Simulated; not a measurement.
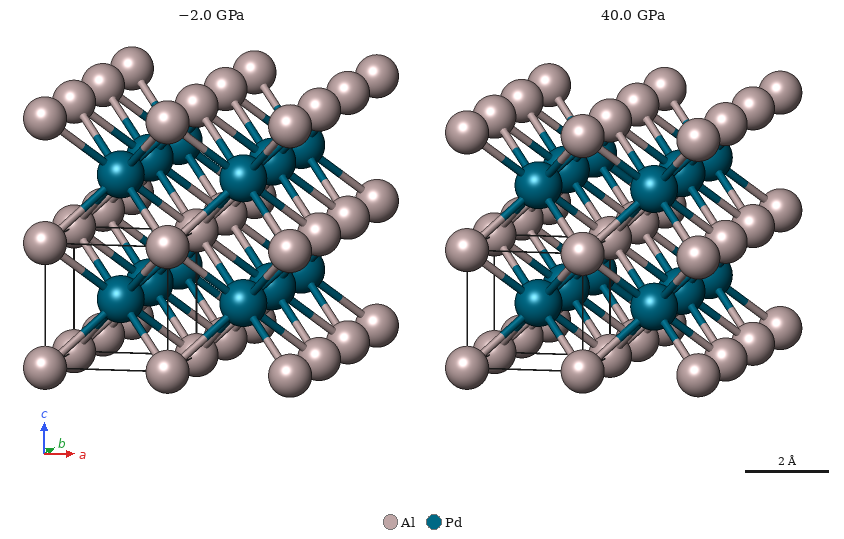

Crystalline AlPd (set up in Pm-3m), relaxed (cell and atoms) at several target pressures. The picture shows the first and the last member. The picture is a ball-and-stick view of the cell of the calculation, repeated 2 × 3 × 2 with one cell outlined, seen slightly off an axis.

Computed with an electronic-structure code: DFT PBEsol, scalar-relativistic, plane waves, PAW. Settings: plane-wave cutoff 420 eV; k-point mesh 14 × 14 × 14; occupations gaussian; smearing width 0.1 eV; no spin polarisation; cell and atoms relaxed; force threshold 0.008 eV/Å.

| pressure (GPa) | volume (Å³/atom) | a (Å) |
| --- | --- | --- |
| −2.0 | 14.254 | 3.055 |
| 0.0 | 14.083 | 3.043 |
| 2.0 | 13.923 | 3.031 |
| 5.0 | 13.703 | 3.015 |
| 10.0 | ? | ? |
| 20.0 | 12.817 | 2.949 |
| 40.0 | 11.984 | 2.883 |

Q: Estimate the missing row from the others, and compare with the calculation.

A: Murnaghan's form V = V₀(1 + B′P/B₀)^(−1/B′), with V₀ = 14.083 Å³ from the row at zero pressure, fits the other rows with B₀ = 172 GPa and B′ = 4.27 (largest miss 0.003 Å³). At 10.0 GPa it gives 14.083 × (1 + 4.27 × 10.0/172)^(−1/4.27) = 13.370 Å³ per atom. The calculation gives 13.374 Å³/atom (a = 2.991 Å). The estimate is 0.004 Å³/atom too low. From the first member to the last: Al–Pd 2.646 → 2.497 Å.

The whole series:

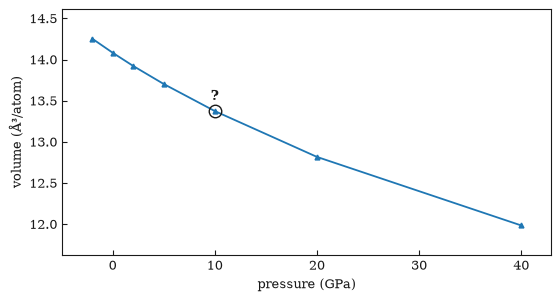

Timing: 7 of the runs behind this (inputs of 2 atoms) took 6.8 to 11 s of wall time each (median 8.4 s), on one thread (processor not recorded). Among them: PBEsol cell relaxation, 11 s. The program was a development build.
